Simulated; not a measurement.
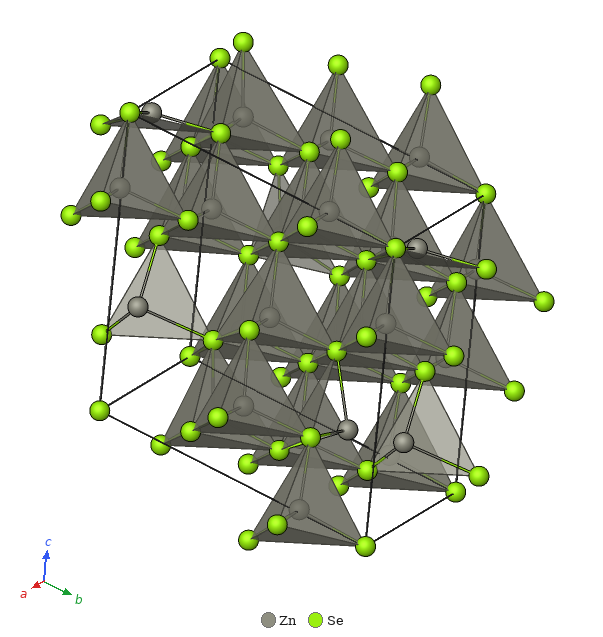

We look at a polyhedral model of the crystal slightly off an axis. The edges of the simulation cell are marked. Some atoms of the next cells are drawn as well.

The box has a = 9.93 Å, b = 9.93 Å, c = 9.93 Å, α = 109.47°, β = 109.47°, γ = 109.47°.

The composition is Zn$_{16}$Se$_{15}$.

Question: How is Se coordinated?

Answer: Four Zn in a distorted tetrahedral arrangement at about 2.4 to 2.8 Å.

Question: Is the bonded network molecular, chain-like, layered or three-dimensional?

Answer: The bonds build a three-dimensional framework.

Provenance: a structure listed in the Materials Project, repeated into a supercell with a point defect put in. The atoms were relaxed in a fixed cell with DFT PBE, scalar-relativistic, plane waves, PAW.

The PBE relaxation behind this (31 atoms in its input) took 15 min of wall time on 8 threads of Arm Neoverse V1, with a peak memory of 6.6 GiB. The host was shared with other jobs. The program was a development build.
